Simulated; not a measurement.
System: TiSi, space group Cmmm (No. 65).

The given structure:
```xyz
8
Lattice="3.6265 0.0000 0.0000 0.0000 7.6155 0.0000 0.0000 0.0000 4.1679" Properties=species:S:1:pos:R:3 pbc="T T T"
Ti    0.0000    3.8077    0.2115
Ti    1.8132    3.8077    2.2954
Ti    1.8132    0.0000    2.2954
Ti    0.0000    0.0000    0.2115
Si    0.0000    5.7116    2.2954
Si    0.0000    1.9039    2.2954
Si    1.8132    1.9039    0.2115
Si    1.8132    5.7116    0.2115
```

Computed with an electronic-structure code: one atom of a crystal moved along a line, all else fixed, by plane-wave density functional theory with PAW datasets, free energies less that of the undisturbed cell; scalar-relativistic. Level: r2SCAN, no spin polarisation.

wave cutoff 500 eV; k mesh 12×6×10; occupations Gaussian; smearing width 0.15 eV; k shift (0, 0, 0) (mesh steps); start relaxed; moved atom 1; direction (1, 0, 0) (Cartesian unit vector).

What does the calculation give for the energy change and force along the direction (sum over moved atoms) against displacement? The displacement takes the values −0.10, −0.06, 0.00, 0.08 Å.

The energy rises on both sides of the starting structure, which is therefore the lowest of these points. The energy change is 0.0601 eV/cell at displacement −0.10 Å and 0.0385 eV/cell at 0.08 Å; the lowest computed point is at displacement 0.00 Å (0.0000 eV/cell). The force along the direction (sum over moved atoms) falls from 1.20 eV/Å at displacement −0.10 Å to −0.96 eV/Å at 0.08 Å, and changes sign near 0.00 Å.

```tsv
displacement (Å)	energy change (eV/cell)	force along the direction (sum over moved atoms) (eV/Å)
-0.10	0.0601	1.20
-0.06	0.0216	0.72
0.00	0.0000	0.00
0.08	0.0385	-0.96
```

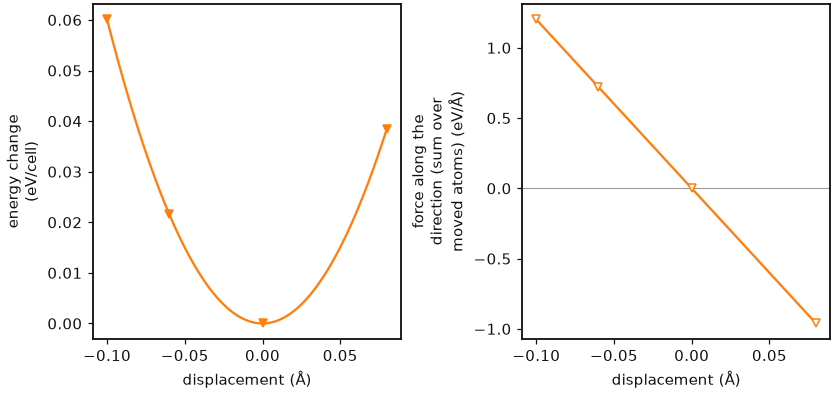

Run times: 4 of the runs behind this (r2SCAN single point; inputs of 8 atoms) needed 29 to 46 s of wall time each, on 2 threads of Intel Xeon 6975P-C (Granite Rapids). Launch command: `dft run input.yaml --threads 2 --pin off --max-ram 5120MiB --backend cpu --events-out ev --progress --plain --runs-dir out`. The hosts were shared with other jobs. The program was a development build.
